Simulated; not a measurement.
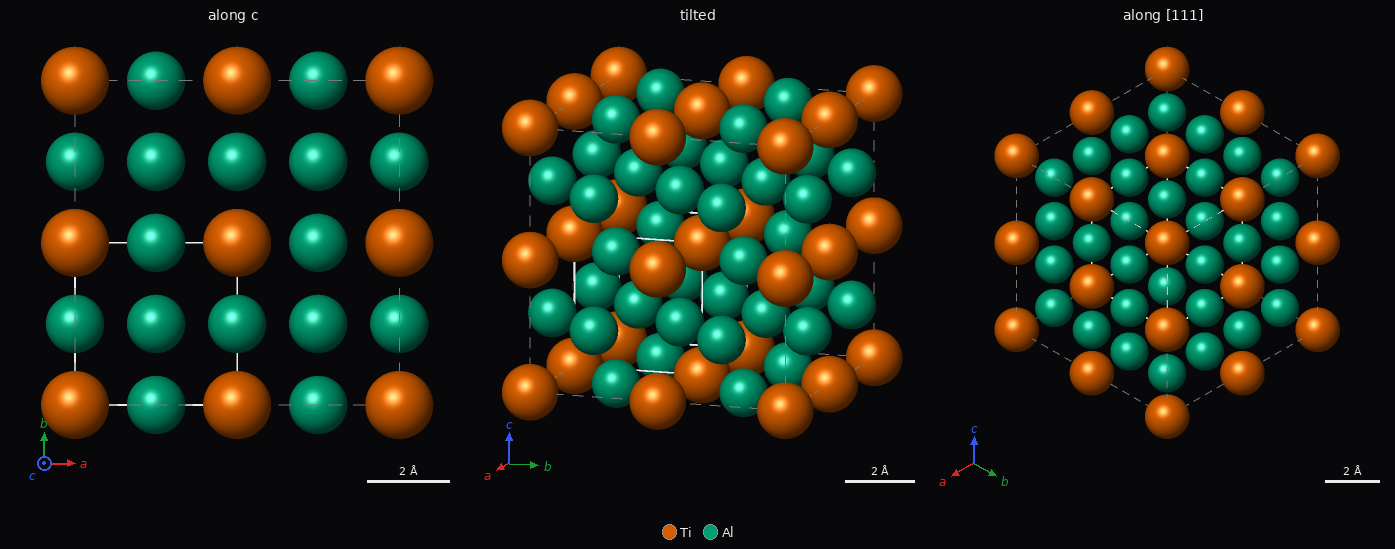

Structure drawing (spheres-only), viewed along the c axis, slightly off an axis and along [111]. The drawing covers 2×2×2 cells, and the solid lines enclose one conventional unit cell.

Explain the picture.

- Formula: TiAl3.
- The structure has Pm-3m (No. 221) symmetry and a primitive cubic lattice.
- Its structure type: Cu₃Au (L1₂) type.
- With Z = 1, the cell contains 1 Ti, 3 Al.
- Ti sits among twelve Al in a cuboctahedral arrangement at about 2.8 Å. Around each Al lie eight Al and four Ti in a cuboctahedral arrangement (about 2.8 Å to Al, 2.8 Å to Ti).

The structure comes from a structure listed in the Materials Project. Earlier steps of the study, as a rule a relaxation of our own, may have changed the cell and positions, so they can lie some per cent off the listed ones. A calculation with the program used it as input.

Run time: the r2SCAN phonon run behind this took 3.9 min on 2 threads of Intel Xeon Platinum 8488C (Sapphire Rapids), with a peak memory of 2.1 GiB. The host was shared with other jobs. The program was a development build.
